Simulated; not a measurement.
## Ti2Co: band-structure calculation

- system: Ti2Co (6 atoms in the cell)
- method: DFT r2SCAN, scalar-relativistic, plane waves, PAW, spin-polarised

The structure derives from an entry of the Crystallography Open Database. Figures and captions count atoms from 1; the log counts them from 0 in places.

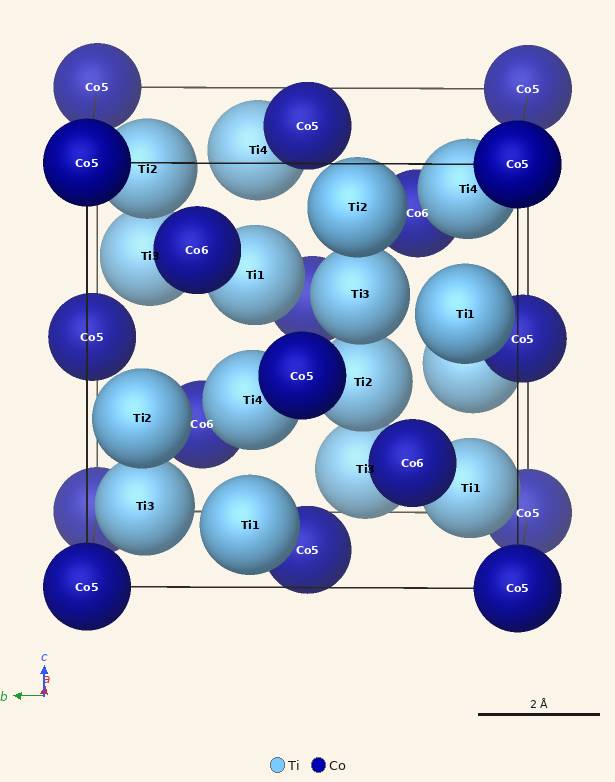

The structure (spheres-only view of the cell 4 times as large as that of the calculation, set on its symmetry axes, seen at an oblique angle; atoms are numbered from 1 in the order of the input). An atom can appear more than once, as a periodic image.

Input file:
```yaml
crystal:
  lattice:
    - [0.0, 3.5644574018, 3.5644574018]
    - [3.5644574018, 0.0, 3.5644574018]
    - [3.5644574018, 3.5644574018, 0.0]
  atoms:
    - { symbol: Ti, position: [0.625, 0.625, 0.625], spin: 0.41 }
    - { symbol: Ti, position: [0.125, 0.625, 0.625], spin: 0.41 }
    - { symbol: Ti, position: [0.625, 0.625, 0.125], spin: 0.41 }
    - { symbol: Ti, position: [0.625, 0.125, 0.625], spin: 0.41 }
    - { symbol: Co, position: [0.0, 0.0, 0.0], spin: 1.94 }
    - { symbol: Co, position: [0.25, 0.25, 0.25], spin: 1.94 }
basis:
  ecutwfc: 500
kpoints:
  mp_grid: { grid: [10, 10, 10] }
  band_path:
    path:
      - [[0.0, 0.0, 0.0], [0.5, 0.0, 0.5], [0.625, 0.25, 0.625]]
      - [[0.375, 0.375, 0.75], [0.0, 0.0, 0.0], [0.5, 0.5, 0.5], [0.5, 0.25, 0.75], [0.5, 0.0, 0.5]]
    npoints: 14
hamiltonian:
  xc: r2scan
scf:
  occupations: { method: gaussian, width: 0.1 }
  n_extra_bands: 15
output:
  forces: true
  stress: true
  eigenvalues: true
  populations: true
  dos: { projected: true, de: 0.02, nscf_kmesh: { grid: [15, 15, 15] } }
  bader: true
  write_density: true
  write_potential: true
  elf: true
  volumetric_format: npy
magnetization:
  spin_polarized: true
checkpoint:
  read: start.run
  write: ck
  compress: false
  write_wavefunctions: false
  write_every: 100000
```

Launch command:
```bash
dft run input.yaml --threads 2 --pin off --max-ram 5120MiB --backend cpu --events-out ev --progress --plain --runs-dir out
```

Output:
```
Warning: checkpoint.read: spin seed differs: saved 75c5dda728df…, current 3e5c00b4e1b6…; the loaded state replaces the seed-built initial guess (but the starting_ns of a DFT+U solve that opens without the state's occupation matrices), so the run may converge into the producing seed's basin, or, where the symmetry group that follows from this deck's starting moments and starting_ns does not hold the saved magnetisation, lose that magnetisation at its first build. Where atoms have moved since the state was saved, this difference can also decide whether moments are moved with them. A self-consistent run of this deck without the state starts from its starting moments and, under a DFT+U term, its starting_ns
scf.n_extra_bands = 15 over 41 filled bands (N_el = 82.0): the run solves 56 bands
Engine: dft, x86_64-unknown-linux-gnu
Pseudopotentials: kind: paw
Pseudopotential: Ti, paw, valence charge 12, recommended cutoff 500 eV (meta_gga), Ti.paw
Pseudopotential: Co, paw, valence charge 17, recommended cutoff 500 eV (meta_gga), Co.paw
Functional definition: r2SCAN
  parameter k0 = 0.174
  parameter k1 = 0.065
  parameter a1 = 4.9479
  exchange = r2scan_x(k0 = k0, k1 = k1, a1 = a1)
  correlation = r2scan_c
Crystal: 6 atoms, lattice volume = 90.575 Å³
Basis set: ecut = 500 eV, 2277 PW (Γ), exchange–correlation on 160×160×160 points (64 copies of the dense FFT grid, shifted against one another)
Bands: 56, of which v1, the nominal top of the filled ones, is band 41 counted from 1 (40 counted from 0)
Symmetry: 48 space group operations
Space group: Fd-3m (ITA 227), of the structure as read, at distance tolerance 4.5e-5 Å
Magnetic group: BNS 227.128 (UNI 1630), of the structure as read, at distance tolerance 4.5e-5 Å
k-points: 47 of 1000
Non-local potential: Ti, projectors of the file, l = 0: 3, l = 1: 2, l = 2: 3, l = 3: 1
Non-local potential: Co, projectors of the file, l = 0: 3, l = 1: 2, l = 2: 3, l = 3: 1
PAW form: soft (Blöchl's): semilocal exchange-correlation on the pseudo side does not see the compensation charge
PAW frozen core: Ti, regenerated for the run's functional (the file was generated under x = pbe(κ = 0.804, μ = 0.2195149727645171), c = pbe(β = 0.06672455060314922))
PAW frozen core: Co, regenerated for the run's functional (the file was generated under x = pbe(κ = 0.804, μ = 0.2195149727645171), c = pbe(β = 0.06672455060314922))
PAW one-centre angular grid: Ti, 590 points (default); XC on 160 Gauss nodes
PAW one-centre angular grid: Co, 590 points (default); XC on 160 Gauss nodes
Initial density: read from a saved state, or passed on in memory by an earlier SCF of this step, an earlier step, the calling program or the single point that the run made first
Stability of the state it starts from, as read at its close in the collinear treatment: not read, because the mixer in use, unlike msr1, does not test its closes by its own steps (another_mixer); its run was given moments
Starting moments: Σ|m| = 5.52 μB on 6 of 6 sites; this step starts from the density that it was given
Initial wavefunctions: pseudopotential atomic-orbital guess
Functional: x = r2scan, c = r2scan; τ floored in thin density (d = 2e-4 eV/Å³)
iter 1 solved again at ethr=6.17e-8 eV; its pass at ethr=3.10e-3 eV (dr2=5.06e-5 eV) is discarded
SCF iter   1: F=—  HF=-20277.644139 eV  |F-HF|=—  |Δ(HF+E_count)|=         —  Δρ=2.84e-7 (↑2.84e-7 ↓2.04e-7)  dr2=5.31e-11  dr2_τ=8.15e-12  dr2_m=2.55e-11  M=4.850 μB ∫|m|=6.072 μB  β_m=1.20  ethr=6.17e-8  ⟨swp⟩=4.0  Hψ=30467  notcnv=0
eigensolver tolerance schedule: the retry pair's looser diagonalisation over-reported the residual by 954203.60 of it (diagonalisation noise at an unbounded share of the residual, at the tolerance the schedule requests for it); recorded, not acted on — ethr = c·dr2/N_el stays at c = 1.0e-1
preconditioner: auto → Kerker (q_TF=auto, 2.683 Å⁻¹)  [metal: Δε(μ)=0.005 eV  Ē_g=4.356 eV  σ=0.100 eV  W_gap=0.03  n_scr=26 (ndim 8)  ℏωp=22.8 eV  f_vac=0.000  D(μ)=4.62/eV (n_scr^D=50)]
spin=Collinear: Kerker preconditioning applied to the charge; magnetization (m = ρ↑ − ρ↓) channel mixes plain (no charge-response kernel on spin).
SCF iter   2: F=-20277.644139 eV  HF=-20277.644139 eV  |F-HF|=6.18e-11  |Δ(HF+E_count)|=   5.25e-8  Δρ=2.85e-7 (↑2.85e-7 ↓1.70e-7)  dr2=1.05e-10  dr2_τ=6.50e-12  dr2_m=1.72e-11  M=4.850 μB ∫|m|=6.072 μB  ethr=1.00e-12  ⟨swp⟩=10.0  Hψ=31233  notcnv=0
SCF 1 converged in 2 iterations: F = -20277.644139 eV  dr2 = 1.05e-10
  greatest PAW one-centre occupation: 1.004 electrons in one spin orbital (limit 2), on the Co atom at site 5 (counted from 0), in its partial waves of l = 1
this state was not tested for a lower state beside it, because the mixer in use, unlike msr1, does not test its closes by its own steps (another_mixer; see scf.mixing.algorithm and scf.lower_state_search)
NSCF: frozen V_eff on 86 k-points
NSCF: frozen V_eff on 120 k-points
SCF converged after 2 iterations
Magnetization: 4.8496 μB (43.4248 up, 38.5752 down)
Absolute magnetization: 6.0899 μB (∫|ρ↑−ρ↓|, with the PAW one-centre terms)
Spin contamination: 0.6005 ħ² per cell (⟨S²⟩ above its minimum at these occupations)
Per-site moments (μB) at R_I (Å): [(0.3765001503235516, 1.039686450026137), (0.37650015032355144, 1.039686450026137), (0.3765001503235517, 1.039686450026137), (0.37650015032355216, 1.039686450026137), (1.7643598469134072, 1.219140427619367), (1.7643598469134063, 1.219140427619367)]
Free energy (F): -20277.644139 eV
Harris-Foulkes:  -20277.644139 eV  (|F-HF|=6.18e-11)
Internal energy: -20277.621058 eV  (E = F + TS)
E sigma→0 (E₀):  -20277.632598 eV
Entropy (-TS):   -0.023081 eV (-3.847 meV/atom)
Fermi energy:    14.332144 eV
--- Per-component energies (eV) ---
  E_band       = -1290.584914
  E_kinetic    = 2004.938718
  E_local      = -9796.863863  (includes V_loc(G=0)·N_el)
  E_nonlocal   = 949.056023
  E_hartree    = 4108.978881
  E_xc         = -686.183491
  E_vxc        = -990.842912  (∫ρ·V_xc dr)
  E_paw        = -7278.812896  (= ΣΔE_a)
  E_vpaw       = -1741.337934  (= ΣTr[D̂ρ^β])
  E_aug_tail   = 0.000447  (compensation charges beyond the density's cutoff)
  E_vtau       = 66.506211  (kinetic-family band-sum trace: ∫τ·v_τ [+ j·A + Jᵃ·Aᵃ] dr)
  E_ewald      = -9577.130636
  E_core_change = -1.604241  (= ΣΔE_core)
  E_smearing   = -0.023081  (= −TS)
  E_closure    = 0.000000  (closes the sum)
  Σ components = -20277.644139   (vs F -20277.644139, Δ=0.00e0)
--- Forces (eV/Å), atoms counted from 1 ---
  atom   1  Ti     0.00000000    -0.00000000     0.00000000
  atom   2  Ti     0.00000000    -0.00000000     0.00000000
  atom   3  Ti     0.00000000     0.00000000     0.00000000
  atom   4  Ti     0.00000000    -0.00000000    -0.00000000
  atom   5  Co     0.00000000    -0.00000000     0.00000000
  atom   6  Co    -0.00000000     0.00000000    -0.00000000
  max |Σ_I F_I| component: 4.34e-19 eV/Å
--- Stress (GPa, compression-positive) ---
        0.026631       0.000000       0.000000
       -0.000000       0.026631      -0.000000
       -0.000000       0.000000       0.026631
  P = ⅓ Tr σ = 0.0266 GPa (0.266 kbar)
--- Band table (eV; the first three rows and the last of 94) ---
  k-point 0 ↑: bands = ["-85.5123", "-85.5108", "-47.2989", "-47.2989", "-47.2989", "-47.2916", "-47.2916", "-47.2916", "-44.7477", "-44.3290", "-44.3290", "-44.3290", "-21.2449", "-20.2463", "-20.2463", "-20.2463", "-19.9322", "-19.9322", "-19.2309", "-19.2309", "-19.2309", "-19.0883", "-19.0883", "-19.0883", "7.5989", "10.2371", "10.9521", "10.9521", "10.9521", "11.6459", "11.6459", "11.6459", "11.6968", "11.6968", "12.2004", "12.2004", "12.2004", "12.2508", "12.2508", "13.2632", "13.2632", "13.2632", "13.5709", "13.5709", "17.3319", "17.6697", "17.6697", "17.6697", "17.7255", "17.7255", "17.7255", "17.9883", "17.9883", "17.9883", "18.0815", "18.0815"]
  k-point 1 ↑: bands = ["-85.5122", "-85.5109", "-47.2990", "-47.2990", "-47.2988", "-47.2917", "-47.2916", "-47.2916", "-44.7402", "-44.3369", "-44.3290", "-44.3290", "-21.2143", "-20.2393", "-20.2322", "-20.2322", "-19.9257", "-19.9257", "-19.2480", "-19.2480", "-19.2308", "-19.1328", "-19.0941", "-19.0941", "7.7082", "10.3132", "10.9662", "10.9662", "10.9789", "11.5149", "11.6123", "11.6123", "11.7024", "11.7024", "12.2529", "12.2529", "12.2668", "12.3045", "12.3045", "13.2013", "13.3064", "13.3064", "13.5967", "13.5967", "17.0645", "17.1905", "17.1905", "17.2495", "17.6953", "17.6953", "17.7128", "17.9855", "17.9855", "18.2364", "18.3770", "18.3770"]
  k-point 2 ↑: bands = ["-85.5122", "-85.5109", "-47.2991", "-47.2991", "-47.2987", "-47.2919", "-47.2914", "-47.2914", "-44.7193", "-44.3592", "-44.3291", "-44.3291", "-21.1301", "-20.2148", "-20.1956", "-20.1956", "-19.9022", "-19.9022", "-19.3033", "-19.3033", "-19.2596", "-19.2307", "-19.1050", "-19.1050", "8.0277", "10.4886", "11.0077", "11.0077", "11.0286", "11.3208", "11.5430", "11.5430", "11.7193", "11.7193", "12.2524", "12.2524", "12.3246", "12.5652", "12.5652", "13.0449", "13.3972", "13.3972", "13.7271", "13.7271", "16.2188", "16.5448", "16.5448", "16.7318", "17.5216", "17.5216", "17.6798", "17.9569", "17.9569", "18.4140", "18.4140", "18.6184"]
  k-point 46 ↓: bands = ["-82.7106", "-82.7106", "-44.5436", "-44.5436", "-44.5367", "-44.5367", "-44.5306", "-44.5306", "-44.0580", "-44.0580", "-43.8546", "-43.8546", "-19.8349", "-19.8349", "-19.5076", "-19.5076", "-19.2626", "-19.2626", "-19.2408", "-19.2408", "-18.9882", "-18.9882", "-18.6762", "-18.6762", "10.4220", "10.4220", "11.5418", "11.5418", "12.8260", "12.8260", "12.9314", "12.9314", "13.4504", "13.4504", "13.5738", "13.5738", "13.6263", "13.6263", "14.6030", "14.6030", "14.6764", "14.6764", "15.6184", "15.6184", "15.9650", "15.9650", "16.1936", "16.1936", "16.9210", "16.9210", "17.0550", "17.0550", "17.9448", "17.9448", "18.7166", "18.7166"]
--- Löwdin populations: 6 sites ---
  site symbol       q [e]    m [muB]
     0     Ti     11.9498     0.3958
     1     Ti     11.9498     0.3958
     2     Ti     11.9498     0.3958
     3     Ti     11.9498     0.3958
     4     Co     16.6011     1.7624
     5     Co     16.6011     1.7624
  spilling = 0.012176 (of n_electrons = 82.000000)
--- Bader charges: 6 sites ---
  site symbol  charge [e]  shift [e]    m [muB]
     0     Ti      0.4682     0.0001     0.3993
     1     Ti      0.4683     0.0001     0.3993
     2     Ti      0.4682     0.0001     0.3993
     3     Ti      0.4682     0.0001     0.3993
     4     Co     -0.9365     0.0002     1.6263
     5     Co     -0.9365     0.0002     1.6263
  estimated error of the sums over rays = 8.9e-4 e
```

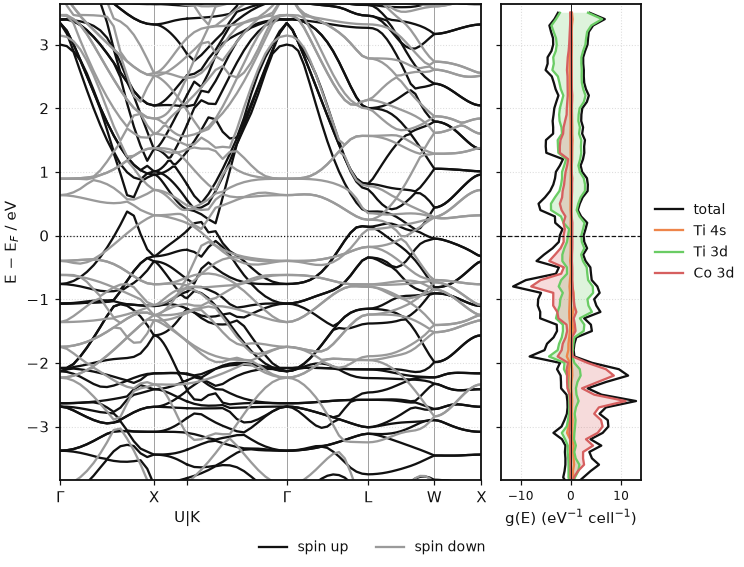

Band structure along Γ–X–U|K–Γ–L–W–X and density of states (projected on Löwdin-orthogonalised atomic shells), with energies from the Fermi level. Bands cross the Fermi level: a metal at this level of theory.

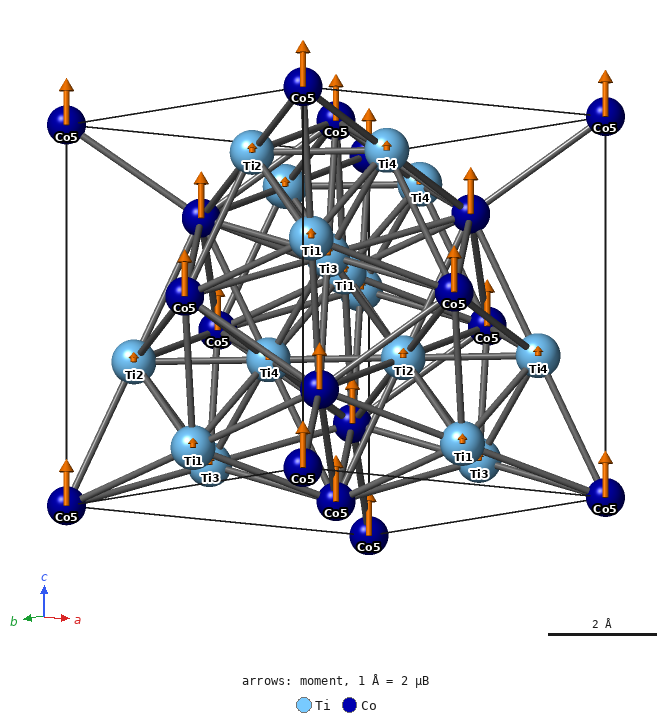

Magnetic moments of the sites as orange arrows (ball-and-stick view of the cell 4 times as large as that of the calculation, set on its symmetry axes, seen at an oblique angle; atoms are numbered from 1 in the order of the input); small moments hardly show. The run is collinear, so the axis drawn is arbitrary. Site moments: Co5, Co6 (1.76 μB); all 4 Ti atoms (0.38 μB). They are counted near the atoms and needn't add up to the moment of the cell.

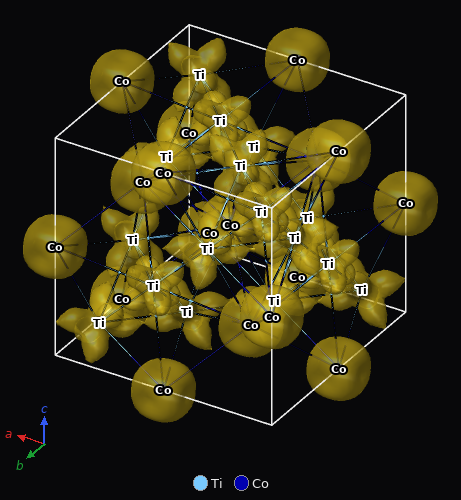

Isosurfaces of the spin density (up minus down) at +0.08 (yellow) and −0.08 e/Å³ (cyan), seen at an oblique angle. Sticks mark near contacts. The outline is the cell set on symmetry axes. The cell of the calculation (6 atoms) carries 4.8 μB net. Only one sign reaches the isovalue. The fields are those of the smooth PAW valence density.

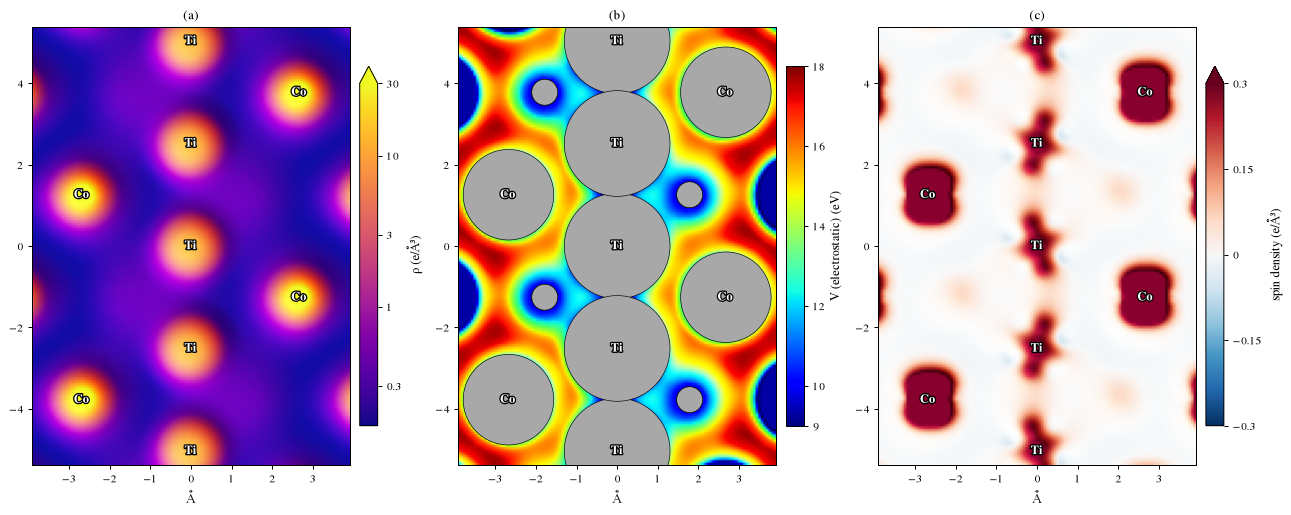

(a) valence pseudo-density; (b) electrostatic potential (local pseudopotential plus Hartree) felt by an electron; (c) spin density (up minus down) on the (011) plane of the conventional cell. Grey discs, where drawn, cover atomic cores. Ti–Ti (2.52 Å): ρ at the midpoint is about 0.3 e/Å³. Ti–Co (2.96 Å): ρ is about 0.2 e/Å³ halfway. Away from the nuclei the density in this plane falls to 0.16 e/Å³ at its lowest. The cell of the calculation (6 atoms) carries 4.8 μB net. Outside the cores the potential energy rises away from the atoms and is highest about 1.6 Å from the nearest atoms; outside the discs it spans about 8 eV, and its zero is arbitrary.

Results in brief:

- outcome: converged
- space group (tolerance 0.01 Å): Fd-3m (227)
- electrons treated: 82
- free energy: −20277.6441 eV
- Fermi energy: 14.332 eV
- gap on the k-point mesh: none (metallic)
- net moment of the cell: 4.85 μB
- integrated absolute moment: 6.09 μB
- pressure: 0.03 GPa
- largest force (length of the vector): under 0.001 eV/Å
- hardware: 2 threads of Intel Xeon @ 2.50GHz (Skylake/Cascade Lake), 189 GiB of memory available, shared host
- wall time: 2.8 min (CPU time 5.5 min)
- peak memory: 1.1 GiB

Notes:

The electronic state found may not be the lowest one. The program warns: no lower state was ruled out.
